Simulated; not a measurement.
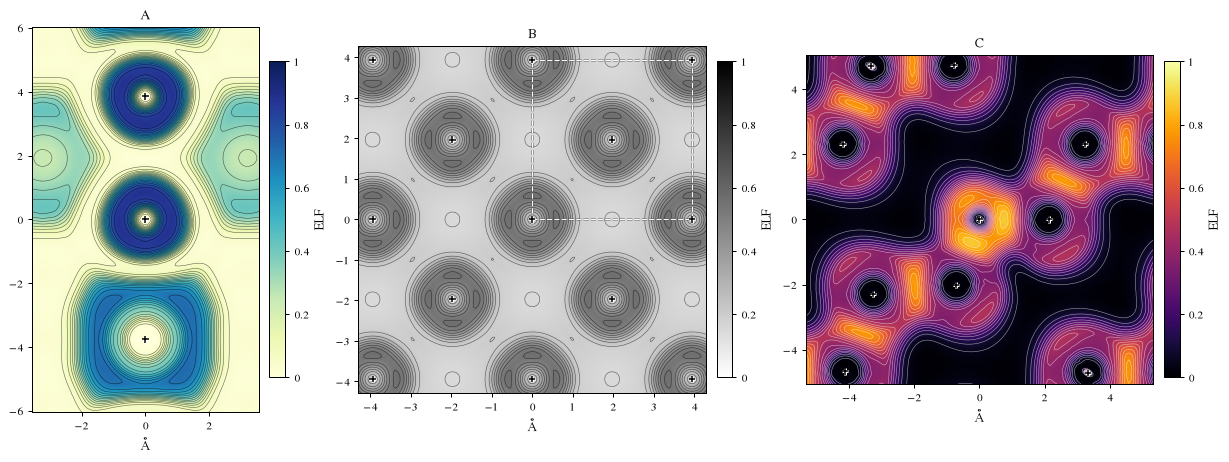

The electron localisation function of 3 systems, each on a plane through atoms (crosses mark nuclei in the plane).

The calculation used an electronic-structure code, DFT PBE, scalar-relativistic, plane waves, PAW.

System 1: Pd, the (001) plane of the conventional cell. Space group Fm-3m.

```
CELL_PARAMETERS angstrom
3.94238 0.00000 0.00000
0.00000 3.94238 0.00000
0.00000 0.00000 3.94238
ATOMIC_POSITIONS crystal
Pd 0.00000 0.00000 0.00000
Pd 0.50000 0.50000 0.00000
Pd 0.50000 0.00000 0.50000
Pd 0.00000 0.50000 0.50000
```

System 2: Ge$_{31}$C (cell with a defect), the (101̄) plane of the calculation cell. 

```cif
data_structure
_symmetry_space_group_name_H-M 'P 1'
_symmetry_Int_Tables_number 1
_cell_length_a 9.9785
_cell_length_b 9.9785
_cell_length_c 9.9785
_cell_angle_alpha 109.471
_cell_angle_beta 109.471
_cell_angle_gamma 109.471
_cell_volume 764.84
loop_
_atom_site_label
_atom_site_type_symbol
_atom_site_fract_x
_atom_site_fract_y
_atom_site_fract_z
_atom_site_occupancy
C1 C 0.75000 0.50000 0.75000 1
Ge1 Ge 0.99217 0.50000 0.50383 1
Ge2 Ge 0.75000 0.74217 0.50383 1
Ge3 Ge 0.25000 0.50000 0.25000 1
Ge4 Ge 0.99617 0.74617 0.23835 1
Ge5 Ge 0.75000 0.00000 0.25000 1
Ge6 Ge 0.50383 0.50000 0.99217 1
Ge7 Ge 0.23835 0.74617 0.99617 1
Ge8 Ge 0.99617 0.98835 0.99617 1
Ge9 Ge 0.75000 0.25383 0.99217 1
Ge10 Ge 0.50383 0.74217 0.75000 1
Ge11 Ge 0.25000 0.00000 0.75000 1
Ge12 Ge 0.99217 0.25383 0.75000 1
Ge13 Ge 0.50783 0.01165 0.50783 1
Ge14 Ge 0.26165 0.25783 0.50783 1
Ge15 Ge 0.50783 0.25783 0.26165 1
Ge16 Ge 0.99745 0.24357 0.99745 1
Ge17 Ge 0.24612 0.25255 0.75000 1
Ge18 Ge 0.96401 0.50000 0.75000 1
Ge19 Ge 0.53599 0.28599 0.53599 1
Ge20 Ge 0.24612 0.50000 0.50255 1
Ge21 Ge 0.99745 0.74745 0.49357 1
Ge22 Ge 0.75000 0.25255 0.24612 1
Ge23 Ge 0.50255 0.50000 0.24612 1
Ge24 Ge 0.25388 0.75643 0.25388 1
Ge25 Ge 0.00643 0.00388 0.25388 1
Ge26 Ge 0.75000 0.50000 0.96401 1
Ge27 Ge 0.49357 0.74745 0.99745 1
Ge28 Ge 0.25388 0.00388 0.00643 1
Ge29 Ge 0.75000 0.71401 0.75000 1
Ge30 Ge 0.50255 0.99612 0.75000 1
Ge31 Ge 0.75000 0.99612 0.50255 1
```

System 3: Rb$_{3}$Sb, the (010) plane of the conventional cell. Space group P6₃/mmc; a cell that goes back to a database of computed crystals (as listed there, or changed since), not necessarily the ambient phase.

### Which map belongs to which system?

Panel A is system 3, Rb$_{3}$Sb: the plane holds Rb and Sb. Rb–Sb (3.76 Å): the ELF peaks at about 0.65 in the valence shell of Sb, 1.5 Å from its nucleus, and drops to about 0.05 between the two atoms: no shared electron pair shows on this line. Panel B is system 1, Pd: the plane holds Pd. Pd–Pd (2.79 Å): the ELF is about 0.20 at the midpoint (no localised pair shows between them). Panel C is system 2, Ge$_{31}$C: the plane holds C and Ge. Ge–C (2.14 Å): the ELF peaks at about 0.90 in the valence shell of C, 0.7 Å from its nucleus, and is about 0.70 at the midpoint.

Time and hardware: 3 timed runs behind this needed 2.3 s to 1.7 min of wall time each, on 1 to 8 threads of various AMD EPYC, Arm Neoverse and Intel Xeon processors. Among them: PBE cell relaxation (8 atoms), 25 s on 4 threads; PBE relaxation (32 atoms), 1.7 min on 8 threads. Launch command of the longest: `dft run input.yaml --threads 8 --pin off --max-ram 22528MiB --backend cpu --events-out ev --progress --plain --runs-dir out`. The times give a sense of scale, and aren't a controlled comparison. The hosts were shared with other jobs. The program was a development build.
